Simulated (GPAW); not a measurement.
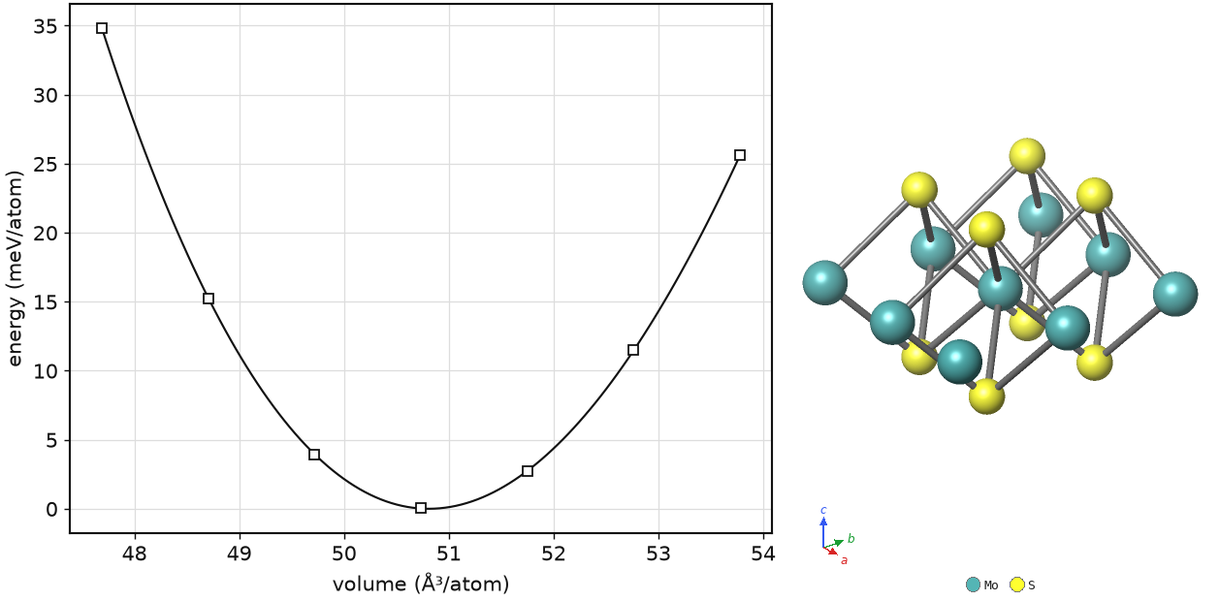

Plotted: energy against volume for MoS₂, space group P-6m2 (No. 187). The slab (repeated in the plane, vacuum cut away) is drawn beside the plot.

The given structure:
```
CELL_PARAMETERS angstrom
3.18413 0.00000 0.00000
-1.59206 2.75753 0.00000
0.00000 0.00000 17.33460
ATOMIC_POSITIONS crystal
Mo 0.00000 0.00000 0.00000
S 0.33333 0.66667 0.91051
S 0.33333 0.66667 0.08949
```

Computed with GPAW 26.7.0: PAW DFT in plane waves, on a grid or in atomic orbitals, no spin polarisation; energies at scaled volumes of the given cell, shape and fractions fixed, counted from the fit's minimum, third-order Birch-Murnaghan fit. Level: r2SCAN.

- k mesh: 8×8×2
- occupations: Fermi–Dirac
- smearing width: 0.05 eV
- potentials: GPAW PAW data sets (gpaw data 1.2.1)
- wave cutoff: 600 eV
- program settings: basis pw

From this curve and the settings, what does the calculation give for the pressure at the same points?

The pressure falls from 3.74 GPa at volume 47.69 Å³/atom to −2.66 GPa at 53.78 Å³/atom, and changes sign near 50.8 Å³/atom.

```
volume (Å³/atom)  pressure (GPa)
           47.69            3.74
           48.71            2.37
           49.72            1.14
           50.73            0.04
           51.75           -0.96
           52.76           -1.86
           53.78           -2.66
```

Keep in mind: the atomic fractions, and in a volume scan the shape, are frozen while scaling, which makes layered, chain and framework solids too stiff.

Cost: the r2SCAN equation of state behind this (3 atoms in its input) needed 2.2 min of wall time on 4 MPI ranks of Intel Xeon 6975P-C (Granite Rapids). The host was shared with other jobs, which can slow a run.
